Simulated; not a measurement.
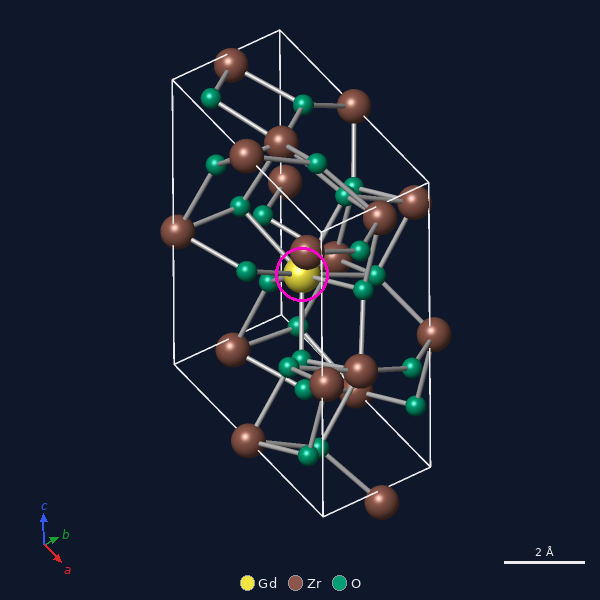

Ball-and-stick representation of a periodic structure, projected slightly off an axis. Lines trace the edges of the supercell. The host is ZrO2, in a cell of 24 sites, and the cell carries a charge of -1. A ring marks the defect's site.

Q: What defect is present?

A: Gadolinium on a zirconium site (a substitutional impurity). It is bonded to seven O at about 2.2 to 2.3 Å. Some metal-metal contacts may not be counted.

The atoms were relaxed in the host's cell with the program, DFT PBEsol, scalar-relativistic, plane waves, PAW.

Timing: the PBEsol relaxation behind this (24 atoms in its input) needed 31 s of wall time on 8 threads of Arm Neoverse V2, with a peak memory of 1.6 GiB. The machine was shared with other jobs. The program was a development build.
